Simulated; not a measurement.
Input of the run:

```
crystal:
  lattice:
    - [4.6940675178, 0.2193850393, 0.0030890976]
    - [1.3451278088, 4.5025582582, 0.0030836068]
    - [2.285816052, 1.7872459889, 4.3729695643]
  atoms:
    - { symbol: V, position: [0.3614929696, 0.6385070304, 0.5] }
    - { symbol: Bi, position: [0.9248939296, 0.0751060704, 1.0] }
    - { symbol: O, position: [0.3143442614, 0.932669034, 0.1632136996] }
    - { symbol: O, position: [0.3472923271, 0.2653549536, 0.5415426715] }
    - { symbol: O, position: [0.7346450464, 0.6527076729, 0.4584573285] }
    - { symbol: O, position: [0.067330966, 0.6856557386, 0.8367863004] }
kpoints:
  mp_grid: { grid: [6, 6, 6] }
  band_path:
    path:
      - [0.0, 0.0, 0.0]
      - [0.4322640055, -0.4322640055, 9.594e-07]
      - [0.5677365198, 0.4322634802, 1.503e-07]
      - [0.5000005252, 0.4999994748, 0.0]
      - [0.5000005252, 0.4999994748, 0.5]
      - [0.7168665268, 0.2831334732, 0.5000004813]
      - [0.2831339984, -0.2831339984, 0.5000006284]
      - [0.0, 0.0, 0.5]
      - [0.5000002626, -2.626e-07, 0.5000005549]
    npoints: 1
hamiltonian:
  xc: pbe
scf:
  occupations: { method: fermi_dirac, width: 0.02 }
  n_extra_bands: 5
output:
  forces: true
  stress: true
  eigenvalues: true
  write_density: true
  write_potential: true
  elf: true
  volumetric_format: npy
```

Run as:
```bash
dft run input.yaml --threads 4 --pin off --max-ram 4608MiB --backend cpu --events-out ev --progress --plain --runs-dir out
```

What will the density of states look like?

There is a gap; over the k points computed it is 2.88 eV (direct among those points). The upper group of valence states starts about 4.7 eV under the valence-band top, with a gap beneath it; it holds about 24 electrons a cell.

The atoms aren't at rest in this cell (largest force 0.4 eV/Å), so the relaxed material can differ. Spin-orbit coupling is left out, which matters for Bi.

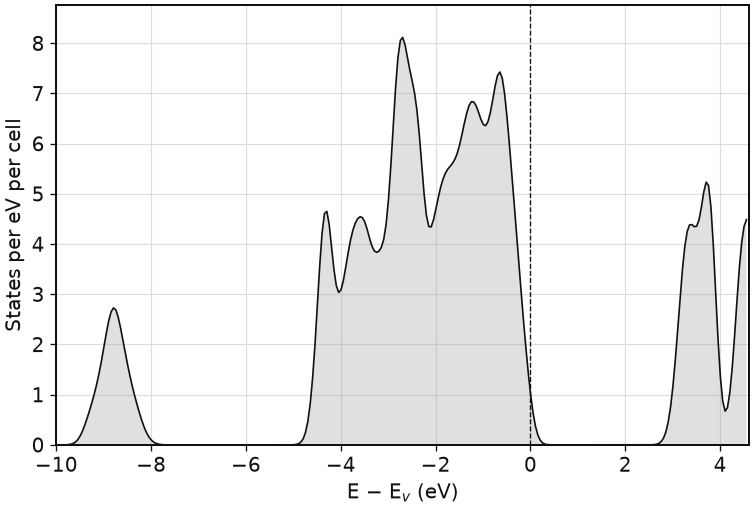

Density of states. Energies are counted from the top of the valence band. The curve is built from the levels of the k mesh with Gaussians 0.3 eV wide, which also blur the band edges.

The PBE single point behind this (6 atoms in its input) took 7.3 s (wall time) on 4 threads of Arm Neoverse V1, with a peak memory of 0.47 GiB. The host was shared, so the time is rough. The program was a development build.
